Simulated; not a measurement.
Given this structure:

```
Sm
1.0
     3.77121    0.00000    0.00000
    -1.88561    3.26596    0.00000
     0.00000    0.00000    5.91295
Sm
2
Direct
  0.33333 0.66667 0.25000
  0.66667 0.33333 0.75000
```

Interpret the file: composition, symmetry and coordination.

Answer. The element is samarium. Symmetry: P6_3/mmc (No. 194), primitive hexagonal lattice. Structure type: hexagonal close-packed (Mg type). The cell holds two atoms. Sm is coordinated by twelve Sm in an anticuboctahedral arrangement at 3.67 to 3.77 Å. The bonds build a three-dimensional framework.

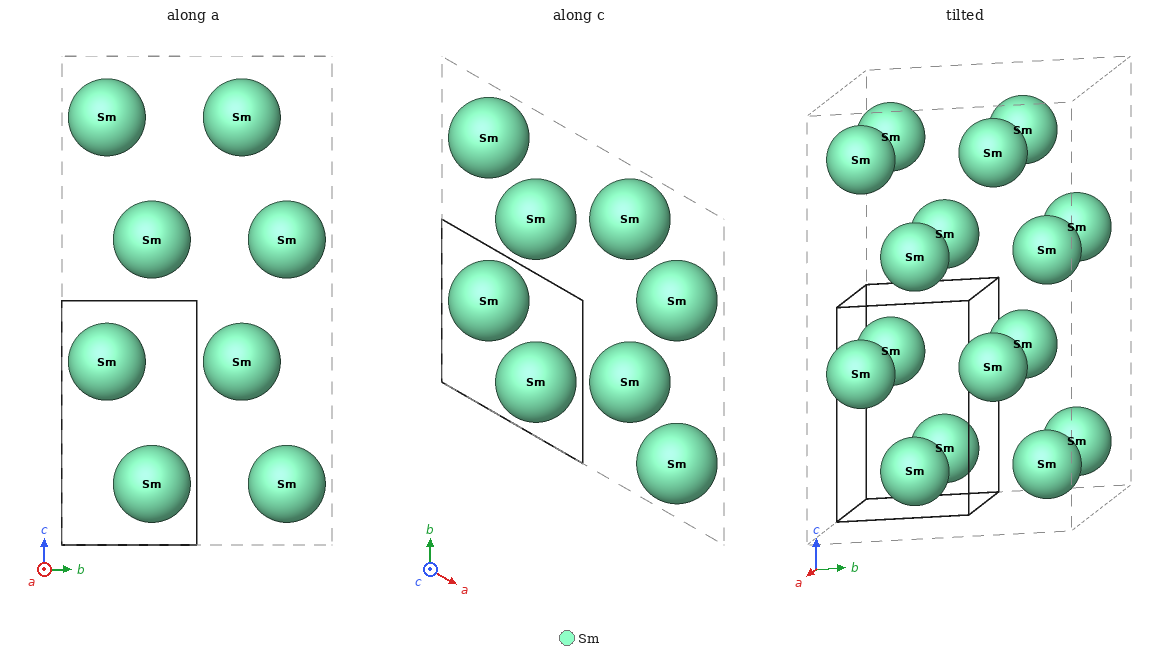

Drawn in the spheres-only manner and seen along the a axis, along the c axis and slightly off an axis. The picture spans 2×2×2 cells, one conventional unit cell being drawn with solid lines.

It goes back to a structure listed in the Materials Project. The cell was then strained or its atoms displaced on purpose. It was run through an electronic-structure code as a DFT input.

The run behind this (2 atoms in its input) took 3.1 min of wall time on one thread (processor not recorded). The program was a development build.
